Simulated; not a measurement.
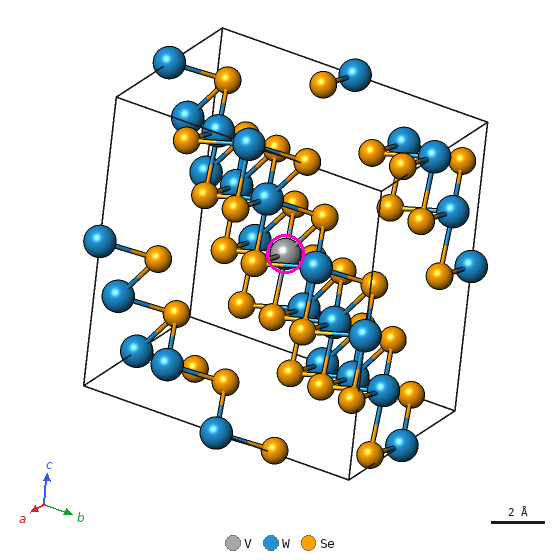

Ball-and-stick drawing of the structure, looking slightly off an axis. The supercell is outlined; an atom on or near a face, edge or corner is repeated at each equivalent position. The host is WSe2, in a cell of 48 sites, and the cell carries a charge of -1. A ring marks the defect's site.

> What defect is present?

Vanadium on a tungsten site (a substitutional impurity). It is bonded to six Se in a trigonal prismatic arrangement at about 2.5 Å. Not all metal-metal contacts are counted.

Theory: DFT PBE+D3(BJ), scalar-relativistic, plane waves, PAW. Numerical settings: 420 eV cutoff, k-point mesh 2×2×2, Gaussian smearing of 0.01 eV, collinear spins.

> Does the calculation give a net moment?

No net moment.

The atoms were relaxed in the host's cell with DFT PBE+D3(BJ), scalar-relativistic, plane waves, PAW.

Run time: the PBE+D3(BJ) relaxation behind this (48 atoms in its input) took 9.3 min on 4 threads of Intel Xeon 6975P-C (Granite Rapids), with a peak memory of 5.9 GiB. The machine was shared, so the time is rough. The program was a development build.
